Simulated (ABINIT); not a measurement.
CrN: optical-spectrum calculation (part 2 of 2)

The same run, continued: CrN (2 atoms in the cell); Kohn-Sham DFT of a periodic cell, LDA, PseudoDojo NC SR LDA v0.4.1 standard, spin-polarised (ABINIT 10.8.3); cutoff 1088.46 eV, 6×6×6 k-mesh, fermi-dirac of 0.05 eV, collinear spins. The structure derives from a Materials Project entry.

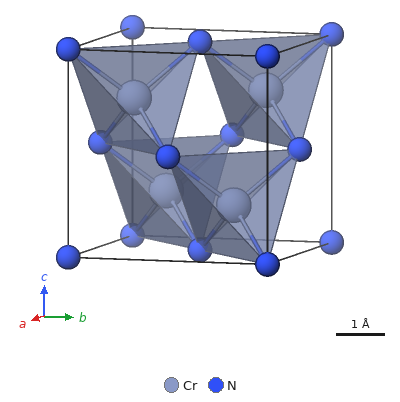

The structure (polyhedral view of the cell 4 times as large as that of the calculation, set on its symmetry axes, seen slightly off an axis; polyhedra are completed across the faces of the cell). An atom can appear more than once, as a periodic image.

## The program's output, continued
```
 cartesian forces (hartree/bohr) at end:
    1     -0.00000000000000    -0.00000000000000     0.00000000000000
    2      0.00000000000000     0.00000000000000    -0.00000000000000
 frms,max,avg= 2.4224305E-31 3.7952193E-31   0.000E+00  0.000E+00  0.000E+00 h/b

 cartesian forces (eV/Angstrom) at end:
    1     -0.00000000000000    -0.00000000000000     0.00000000000000
    2      0.00000000000000     0.00000000000000    -0.00000000000000
 frms,max,avg= 1.2456639E-29 1.9515802E-29   0.000E+00  0.000E+00  0.000E+00 e/A
 length scales=  1.889726125908  1.889726125908  1.889726125908 bohr
              =  1.000000000000  1.000000000000  1.000000000000 angstroms
 Fermi (or HOMO) energy (hartree) =   0.33836   Average Vxc (hartree)=  -0.46604
 Magnetization (Bohr magneton)=  1.83728462E+00
 Total spin up =  1.04186423E+01   Total spin down =  8.58135769E+00
 Eigenvalues (hartree) for nkpt=  28  k points, SPIN UP:
 kpt#   1, nband= 15, wtk=  0.02778, kpt= -0.0833 -0.1667  0.0000 (reduced coord)
  -2.32157   -1.28182   -1.28094   -1.28087   -0.25084    0.11341    0.13430    0.13484
   0.28345    0.29425    0.45030    0.47196    0.47410    0.48998    0.82327
      occupation numbers for kpt#   1
   1.00000    1.00000    1.00000    1.00000    1.00000    1.00000    1.00000    1.00000
   1.00000    1.00000    0.00000    0.00000    0.00000    0.00000    0.00000
 prteigrs : prtvol=0 or 1, do not print more k-points.

 Eigenvalues (hartree) for nkpt=  28  k points, SPIN DOWN:
 kpt#   1, nband= 15, wtk=  0.02778, kpt= -0.0833 -0.1667  0.0000 (reduced coord)
  -2.24960   -1.21016   -1.20915   -1.20907   -0.24936    0.13047    0.15269    0.15312
   0.35494    0.37002    0.47403    0.50504    0.50841    0.51813    0.83969
      occupation numbers for kpt#   1
   1.00000    1.00000    1.00000    1.00000    1.00000    1.00000    1.00000    1.00000
   0.00012    0.00000    0.00000    0.00000    0.00000    0.00000    0.00000
 prteigrs : prtvol=0 or 1, do not print more k-points.

--- !EnergyTerms
iteration_state     : {dtset: 1, }
comment             : Components of total free energy in Hartree
kinetic             :  4.55178338741957E+01
hartree             :  2.46049226118512E+01
xc                  : -1.60675253042275E+01
Ewald energy        : -6.76864613073325E+01
psp_core            :  2.99452054913108E+00
local_psp           : -8.09561026786566E+01
non_local_psp       : -7.74815705145251E+00
internal            : -9.93409693064912E+01
'-kT*entropy'       : -3.84813470608019E-04
total_energy        : -9.93413541199618E+01
total_energy_eV     : -2.70321595715706E+03
band_energy         : -1.07162544619835E+01
...

 Cartesian components of stress tensor (hartree/bohr^3)
  sigma(1 1)=  5.80043648E-04  sigma(3 2)=  0.00000000E+00
  sigma(2 2)=  5.80043648E-04  sigma(3 1)=  0.00000000E+00
  sigma(3 3)=  5.80043648E-04  sigma(2 1)=  0.00000000E+00

-Cartesian components of stress tensor (GPa)         [Pressure= -1.7065E+01 GPa]
- sigma(1 1)=  1.70654733E+01  sigma(3 2)=  0.00000000E+00
- sigma(2 2)=  1.70654733E+01  sigma(3 1)=  0.00000000E+00
- sigma(3 3)=  1.70654733E+01  sigma(2 1)=  0.00000000E+00

================================================================================
== DATASET  2 ==================================================================

--- !DatasetInfo
iteration_state: {dtset: 2, }
dimensions: {natom: 2, nkpt: 28, mband: 22, nsppol: 2, nspinor: 1, nspden: 2, mpw: 1762, }
cutoff_energies: {ecut:  40.0, pawecutdg:  -1.0, }
electrons: {nelect:   1.90000000E+01, charge:   0.00000000E+00, occopt:   3.00000000E+00, tsmear:   1.83747000E-03, }
meta: {optdriver: 0, ionmov: 0, optcell: 0, iscf: -3, paral_kgb: 0, }
...

 mkfilename : getden/=0, take file _DEN from output of DATASET   1.

 Exchange-correlation functional for the present dataset will be:
  LDA: Perdew-Wang 92 LSD fit to Ceperley-Alder data - ixc=7
  J.P.Perdew and Y.Wang, PRB 45, 13244 (1992)

 Real(R)+Recip(G) space primitive vectors, cartesian coordinates (Bohr,Bohr^-1):
 R(1)=  0.0000000  4.1571296  4.1571296  G(1)= -0.1202753  0.1202753  0.1202753
 R(2)=  4.1571296  0.0000000  4.1571296  G(2)=  0.1202753 -0.1202753  0.1202753
 R(3)=  4.1571296  4.1571296  0.0000000  G(3)=  0.1202753  0.1202753 -0.1202753
 Unit cell volume ucvol=  1.4368475E+02 bohr^3
 Angles (23,13,12)=  6.00000000E+01  6.00000000E+01  6.00000000E+01 degrees

 getcut: wavevector=  0.0000  0.0000  0.0000  ngfft=  36  36  36
         ecut(hartree)=     40.000   => boxcut(ratio)=   2.15079
--------------------------------------------------------------------------------

================================================================================

--- !BeginCycle
iteration_state: {dtset: 2, }
solver: {iscf: -3, nstep: 120, nline: 4, wfoptalg: 0, }
tolerances: {tolwfr: 1.00E-12, }
...

     iter   Etot(hartree)      deltaE(h)  residm     vres2   difmagsph maxmagsph

 SPIN UP channel
 Non-SCF case, kpt    1 ( -0.08333 -0.16667  0.00000), residuals and eigenvalues=
  3.54E-13  1.39E-13  2.39E-13  4.28E-13  3.60E-13  4.01E-13  8.05E-13  2.33E-13
  3.70E-13  2.63E-13  6.40E-13  1.63E-13  6.31E-13  3.15E-13  4.83E-13  1.68E-13
  6.43E-13  3.57E-13  3.37E-12  6.14E-11  1.27E-07  1.67E-08
 -2.3216E+00 -1.2818E+00 -1.2809E+00 -1.2809E+00 -2.5084E-01  1.1341E-01
  1.3430E-01  1.3484E-01  2.8345E-01  2.9425E-01  4.5030E-01  4.7196E-01
  4.7410E-01  4.8998E-01  8.2327E-01  8.8728E-01  8.9903E-01  9.9445E-01
  1.1096E+00  1.1295E+00  1.2161E+00  1.2425E+00
 prteigrs : prtvol=0 or 1, do not print more k-points.

 SPIN DOWN channel
 Non-SCF case, kpt    1 ( -0.08333 -0.16667  0.00000), residuals and eigenvalues=
  2.30E-13  1.73E-13  2.19E-13  4.20E-13  3.75E-13  2.57E-13  7.50E-13  9.06E-13
  5.57E-13  2.80E-13  2.65E-13  5.54E-13  2.44E-13  5.53E-13  3.94E-13  3.03E-13
  2.46E-13  5.02E-13  5.20E-12  1.28E-10  1.55E-07  2.59E-07
 -2.2496E+00 -1.2102E+00 -1.2092E+00 -1.2091E+00 -2.4936E-01  1.3047E-01
  1.5269E-01  1.5312E-01  3.5494E-01  3.7002E-01  4.7403E-01  5.0504E-01
  5.0841E-01  5.1813E-01  8.3969E-01  9.0580E-01  9.1943E-01  1.0174E+00
  1.1271E+00  1.1523E+00  1.2318E+00  1.2657E+00
 prteigrs : prtvol=0 or 1, do not print more k-points.

--- !ResultsGS
iteration_state: {dtset: 2, }
comment   : Summary of ground state results
lattice_vectors:
- [  0.0000000,   4.1571296,   4.1571296, ]
- [  4.1571296,   0.0000000,   4.1571296, ]
- [  4.1571296,   4.1571296,   0.0000000, ]
lattice_lengths: [   5.87907,    5.87907,    5.87907, ]
lattice_angles: [ 60.000,  60.000,  60.000, ] # degrees, (23, 13, 12)
lattice_volume:   1.4368475E+02
convergence: {deltae:  0.000E+00, res2:  0.000E+00, residm:  9.989E-13, diffor:  0.000E+00, }
etotal    :  -9.93413541E+01
entropy   :   0.00000000E+00
fermie    :   3.38356476E-01
cartesian_stress_tensor: null
pressure_GPa: null
xred      :
- [  7.5000E-01,   7.5000E-01,   7.5000E-01, Cr]
- [  0.0000E+00,   0.0000E+00,   0.0000E+00,  N]
cartesian_forces: null
force_length_stats: {min: null, max: null, mean: null, }
...

 Integrated electronic and magnetization densities in atomic spheres:
 ------------------------------------------------------------------------------------------------------------
 Radius=ratsph(iatom), smearing ratsm=  0.0000. Diff(up-dn)=approximate z local magnetic moment.
    Atom    Radius    up_density   dn_density  Total(up+dn)  Diff(up-dn)
    1 Cr   2.00000     6.814787     5.064097     11.878884     1.750689
    2  N   2.00000     2.605967     2.668323      5.274290    -0.062357
 ------------------------------------------------------------------------------------------------------------
  Sum:                 9.420753     7.732421     17.153174     1.688332
 Total magnetization (from the atomic spheres):                1.688332
 Total magnetization (exact up - dn):                          1.837285

================================================================================

 ----iterations are completed or convergence reached----

 Mean square residual over all n,k,spin=   42.392E-14; max=  99.892E-14
 reduced coordinates (array xred) for    2 atoms
       0.750000000000      0.750000000000      0.750000000000
       0.000000000000      0.000000000000      0.000000000000

 cartesian coordinates (angstrom) at end:
    1      3.29978733000000     3.29978733000000     3.29978733000000
    2      0.00000000000000     0.00000000000000     0.00000000000000
 length scales=  1.889726125908  1.889726125908  1.889726125908 bohr
              =  1.000000000000  1.000000000000  1.000000000000 angstroms
 Eigenvalues (hartree) for nkpt=  28  k points, SPIN UP:
 kpt#   1, nband= 22, wtk=  0.02778, kpt= -0.0833 -0.1667  0.0000 (reduced coord)
  -2.32157   -1.28182   -1.28094   -1.28087   -0.25084    0.11341    0.13430    0.13484
   0.28345    0.29425    0.45030    0.47196    0.47410    0.48998    0.82327    0.88728
   0.89903    0.99445    1.10956    1.12947    1.21611    1.24250
      occupation numbers for kpt#   1
   1.00000    1.00000    1.00000    1.00000    1.00000    1.00000    1.00000    1.00000
   1.00000    1.00000    0.00000    0.00000    0.00000    0.00000    0.00000    0.00000
   0.00000    0.00000    0.00000    0.00000    0.00000    0.00000
 prteigrs : prtvol=0 or 1, do not print more k-points.

 Eigenvalues (hartree) for nkpt=  28  k points, SPIN DOWN:
 kpt#   1, nband= 22, wtk=  0.02778, kpt= -0.0833 -0.1667  0.0000 (reduced coord)
  -2.24960   -1.21016   -1.20915   -1.20907   -0.24936    0.13047    0.15269    0.15312
   0.35494    0.37002    0.47403    0.50504    0.50841    0.51813    0.83969    0.90580
   0.91943    1.01739    1.12713    1.15228    1.23183    1.26569
      occupation numbers for kpt#   1
   1.00000    1.00000    1.00000    1.00000    1.00000    1.00000    1.00000    1.00000
   0.00012    0.00000    0.00000    0.00000    0.00000    0.00000    0.00000    0.00000
   0.00000    0.00000    0.00000    0.00000    0.00000    0.00000
 prteigrs : prtvol=0 or 1, do not print more k-points.

--- !EnergyTerms
iteration_state     : {dtset: 2, }
comment             : Components of total free energy in Hartree
kinetic             :  4.55178335468399E+01
hartree             :  2.46049226118512E+01
xc                  : -1.60675253042275E+01
Ewald energy        : -6.76864613073325E+01
psp_core            :  2.99452054913108E+00
local_psp           : -8.09561026786566E+01
non_local_psp       : -7.74815691603860E+00
internal            : -9.93409694984331E+01
'-kT*entropy'       : -3.84813472381432E-04
total_energy        : -9.93413543119054E+01
...

--- !EnergyTermsDC
iteration_state     : {dtset: 2, }
comment             : '"Double-counting" decomposition of free energy'
band_energy         : -1.07162544163599E+01
Ewald energy        : -6.76864613073325E+01
psp_core            :  2.99452054913108E+00
xc_dc               : -2.39327741319277E+01
internal            : -9.93409693064891E+01
'-kT*entropy'       : -3.84813472381432E-04
total_energy_dc     : -9.93413541199615E+01
...

================================================================================
== DATASET  3 ==================================================================

--- !DatasetInfo
iteration_state: {dtset: 3, }
dimensions: {natom: 2, nkpt: 28, mband: 18, nsppol: 2, nspinor: 1, nspden: 2, mpw: 1762, }
cutoff_energies: {ecut:  40.0, pawecutdg:  -1.0, }
electrons: {nelect:   1.90000000E+01, charge:   0.00000000E+00, occopt:   3.00000000E+00, tsmear:   1.83747000E-03, }
meta: {optdriver: 8, wfk_task: 7, }
...

 mkfilename : getwfk/=0, take file _WFK from output of DATASET   2.

 Exchange-correlation functional for the present dataset will be:
  LDA: Perdew-Wang 92 LSD fit to Ceperley-Alder data - ixc=7
  J.P.Perdew and Y.Wang, PRB 45, 13244 (1992)

--------------------------------------------------------------------------------

 Computation of velocity matrix elements (DDK)

 Parameters extracted from the Abinit header:
    ecut:     40.0
    nkpt:    864
    mband:   22
    nsppol:  2
    nspinor: 1
    useylm:  0
    inclvkb: 2
    bmin: 1, bmax: 22
    Computing diagonal and off-diagonal matrix elements
    Between band index bmin: 1, bmax: 22

== END DATASET(S) ==============================================================
================================================================================

 -outvars: echo values of variables after computation  --------
            acell      1.8897261259E+00  1.8897261259E+00  1.8897261259E+00 Bohr
           etotal1    -9.9341354120E+01
           etotal2    -9.9341354120E+01
           etotal3     0.0000000000E+00
            fcart1    -1.2650730838E-31 -1.2650730838E-31  3.7952192513E-31
                       1.2650730838E-31  1.2650730838E-31 -3.7952192513E-31
            fcart3     0.0000000000E+00  0.0000000000E+00  0.0000000000E+00
                       0.0000000000E+00  0.0000000000E+00  0.0000000000E+00
            rprim      0.0000000000E+00  2.1998582200E+00  2.1998582200E+00
                       2.1998582200E+00  0.0000000000E+00  2.1998582200E+00
                       2.1998582200E+00  2.1998582200E+00  0.0000000000E+00
           strten1     5.8004364786E-04  5.8004364786E-04  5.8004364786E-04
                       0.0000000000E+00  0.0000000000E+00  0.0000000000E+00
           strten3     0.0000000000E+00  0.0000000000E+00  0.0000000000E+00
                       0.0000000000E+00  0.0000000000E+00  0.0000000000E+00
           xangst      3.2997873300E+00  3.2997873300E+00  3.2997873300E+00
                       0.0000000000E+00  0.0000000000E+00  0.0000000000E+00
             xred      7.5000000000E-01  7.5000000000E-01  7.5000000000E-01
                       0.0000000000E+00  0.0000000000E+00  0.0000000000E+00
 Calculation completed.
```

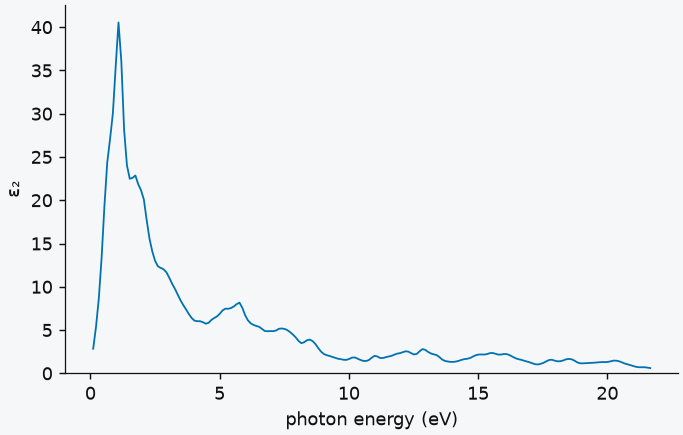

Imaginary part of the dielectric function (first component that the program prints). The highest peak, 40.5, lies at 1.09 eV.

This output came from the following input.

## Input file
```
# Datasets
ndtset 3

# Pseudopotentials
pp_dirpath "./"
pseudos "Cr.upf, N.upf"

# Structure
acell 3*1.0 Angstrom
rprim
     0.0000000000     2.1998582200     2.1998582200
     2.1998582200     0.0000000000     2.1998582200
     2.1998582200     2.1998582200     0.0000000000
ntypat 2
znucl 24 7
natom 2
typat 1 2
xred
            3/4            3/4            3/4
            0.0            0.0            0.0

# Plane-wave basis
ecut 40.0

# k points
ngkpt 6 6 6
nshiftk 4
shiftk
     0.5000000000     0.5000000000     0.5000000000
     0.5000000000     0.0000000000     0.0000000000
     0.0000000000     0.5000000000     0.0000000000
     0.0000000000     0.0000000000     0.5000000000
istwfk *1

# Exchange and correlation
ixc 7

# Bands and occupations
occopt 3
tsmear 0.00183747

# Spin
nsppol 2
spinat
     0.0000000000     0.0000000000     3.0000000000
     0.0000000000     0.0000000000     0.0000000000

# SCF cycle
nstep 80

# Output
iomode 3
prteig 0
prtebands 0

# Dataset 1: ground state
nband1 15
tolvrs1 1.0e-12
prtden1 1
prtwf1 0
kptopt1 1

# Dataset 2: empty bands at fixed density
iscf2 -3
getden2 1
nband2 22
nbdbuf2 4
tolwfr2 1.0e-12
nstep2 120
prtden2 0
kptopt2 1

# Dataset 3: wave functions and velocity matrix elements in the full zone
optdriver3 8
wfk_task3 "wfk_optics_fullbz"
getwfk3 2
nband3 18
kptopt3 1
prtevk3 1
inclvkb3 2
```

## File optic.abi
```
&FILES
 ddkfile_1 = 'runo_DS3_1_EVK.nc',
 ddkfile_2 = 'runo_DS3_2_EVK.nc',
 ddkfile_3 = 'runo_DS3_3_EVK.nc',
 wfkfile = 'runo_DS3_WFK.nc'
/
&PARAMETERS
 broadening = 0.007350,
 domega = 0.002,
 maxomega = 0.8,
 scissor = 0.000000,
 tolerance = 0.002
/
&COMPUTATIONS
 num_lin_comp = 1,
 lin_comp = 11,
 num_nonlin_comp = 0
/
```

Command:
```bash
abinit run.abi > log 2>&1
optic optic.abi > optic.log 2>&1
```

## Key numbers

- outcome: converged
- space group (tolerance 0.01 Å): F-43m (216)
- electrons treated: 19
- free energy: −2703.2160 eV
- Fermi energy: 9.207 eV
- net moment of the cell: 1.84 μB
- pressure: −17.07 GPa
- largest force (length of the vector): under 0.001 eV/Å
- hardware: 1 thread of Arm Neoverse V1, 24 GiB of memory available, shared host
- wall time: 2.8 min
- peak memory: 1.2 GiB

Points of doubt noted for this run: cutoff too low for stress; no intraband term. The cell is under a tension of 17.1 GPa at this level, so it is not at its volume of zero pressure.
